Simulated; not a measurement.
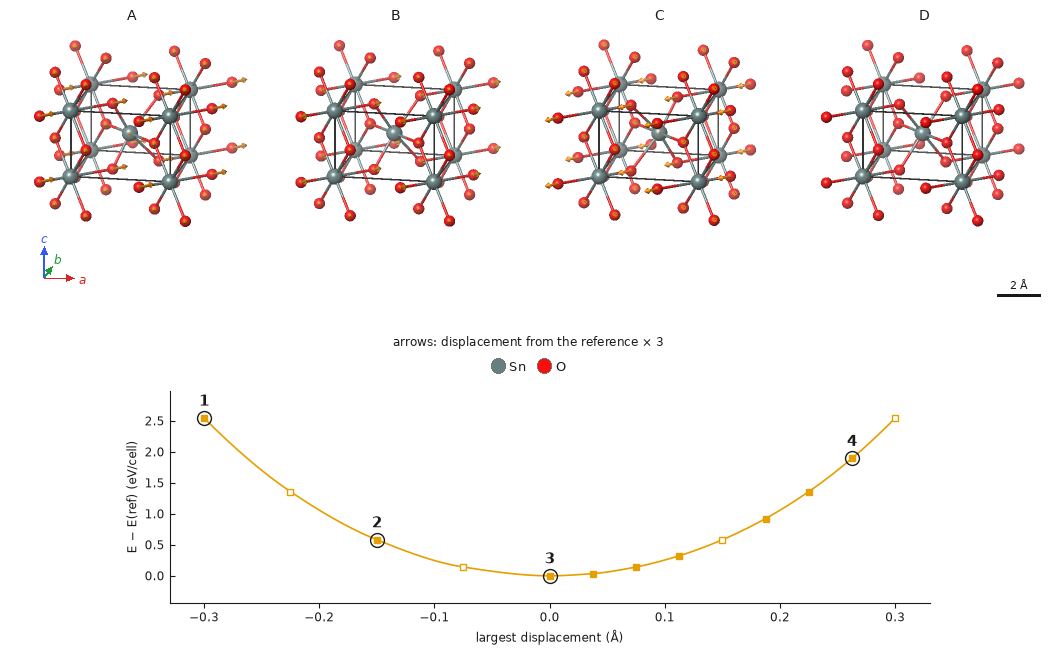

A scan of solid SnO$_{2}$ (P4_2/mnm): a normal mode at the zone centre (one arbitrary combination within a set of 2 degenerate modes) is frozen in with the cell fixed, the amplitude being the largest displacement of an atom. The frames are shuffled; the numbered points of the plot belong to them. Hollow markers are points alike by symmetry, not computed again. A ball-and-stick model of the cell of the calculation, seen slightly off an axis. Orange arrows: displacements from the reference.

Method: DFT r2SCAN, scalar-relativistic, plane waves, PAW. Settings: plane-wave cutoff 500 eV; k-point mesh 6 × 6 × 8; occupations gaussian; smearing width 0.05 eV; no spin polarisation. Energies (free energies at the smearing named) are counted from the relaxed crystal.

### Match the frames to the points.

Point 1 is frame A (the amplitude −0.30 Å, 2.55 eV/cell); 2 is frame B (the amplitude −0.15 Å, 0.58 eV/cell); 3 is frame D (the amplitude 0.00 Å, 0.00 eV/cell); 4 is frame C (the amplitude 0.2625 Å, 1.90 eV/cell). The harmonic wavenumber of the mode is 598 cm⁻¹, a stable vibration. The lowest computed point lies at the amplitude 0.00 Å (0.00 eV/cell). The end points stand at 2.55 eV/cell (−0.30 Å) and 2.55 eV/cell (0.30 Å). The well is symmetric. At the highest point the shortest interatomic distance is 1.74 Å, against 2.06 Å in the reference.

Wall-clock times, where recorded: r2SCAN single point (9 runs, 6 atoms), 7.9 to 33 s each; r2SCAN phonon run, 1.7 min. They ran on 2 threads of Arm Neoverse V2. Launch command: `dft run input.yaml --threads 2 --pin off --max-ram 5120MiB --backend cpu --events-out ev --progress --plain --runs-dir out`. This isn't a like-for-like benchmark. The hosts were shared with other jobs. The program was a development build.
